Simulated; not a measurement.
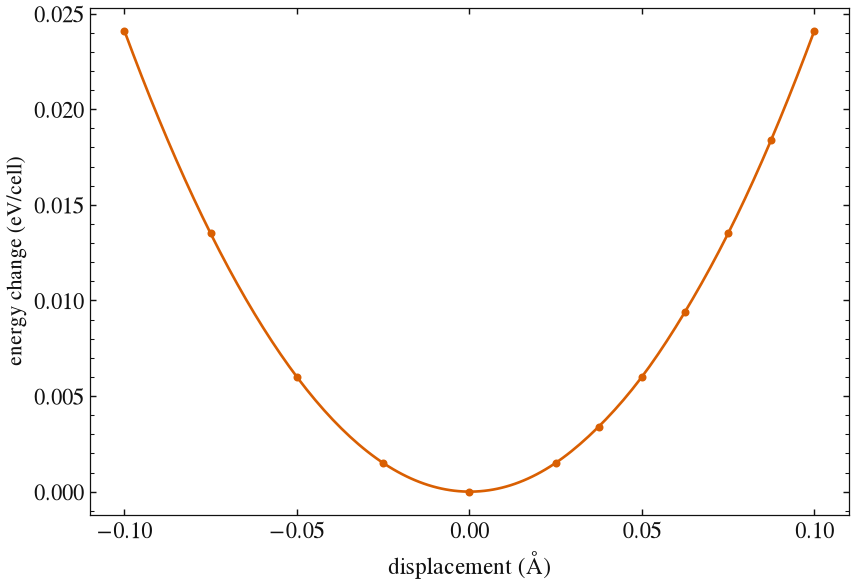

The picture above shows the energy change against displacement for TiAl, space group P4/mmm (No. 123).

The given structure:
```xyz
2
Lattice="2.8221 0.0000 0.0000 0.0000 2.8221 0.0000 0.0000 0.0000 4.0768" Properties=species:S:1:pos:R:3 pbc="T T T"
Ti    0.0000    0.0000    0.0000
Al    1.4110    1.4110    2.0384
```

Computed with an electronic-structure code: all atoms of one element of a crystal moved along a line, all else fixed, by plane-wave density functional theory with PAW datasets, free energies less that of the undisturbed cell, pressure positive in compression; scalar-relativistic. Level: PBE, no spin polarisation.

- wave cutoff: 420 eV
- k mesh: 22×22×16
- occupations: Gaussian
- smearing width: 0.15 eV
- k shift: (0, 0, 0) (mesh steps)
- start: relaxed
- moved element: Al
- direction: (0.5774, 0.5774, 0.5774) (Cartesian unit vector)

The points at displacement −0.075, −0.025, 0.05 and 0.1 follow from computed ones by symmetry.

From this curve and the settings, what does the calculation give for the force along the direction (sum over moved atoms) and pressure at the same points?

The force along the direction (sum over moved atoms) falls from 0.4849 eV/Å at displacement −0.1000 Å to −0.4849 eV/Å at 0.1000 Å, and changes sign near 0.000 Å. The pressure goes from 0.346 GPa at displacement −0.1000 Å to 0.346 GPa at 0.1000 Å, not monotonically, with a low of 0.031 GPa at 0.0000 Å.

```
displacement (Å)  force along the direction (sum over moved atoms) (eV/Å)  pressure (GPa)
         -0.1000                                                   0.4849           0.346
         -0.0750                                                   0.3615           0.208
         -0.0500                                                   0.2400           0.110
         -0.0250                                                   0.1199           0.051
          0.0000                                                   0.0000           0.031
          0.0250                                                  -0.1199           0.051
          0.0375                                                  -0.1798           0.075
          0.0500                                                  -0.2400           0.110
          0.0625                                                  -0.3005           0.154
          0.0750                                                  -0.3615           0.208
          0.0875                                                  -0.4229           0.272
          0.1000                                                  -0.4849           0.346
```

Cost: 8 of the runs behind this (PBE single point; inputs of 2 atoms) took 11 to 48 s of wall time each (median 35 s), on one thread of Intel Xeon 6975P-C (Granite Rapids). Launch command: `dft run input.yaml --threads 1 --pin off --max-ram 2560MiB --backend cpu --events-out ev --progress --plain --runs-dir out`. The hosts were shared, so the times are rough. The program was a development build.
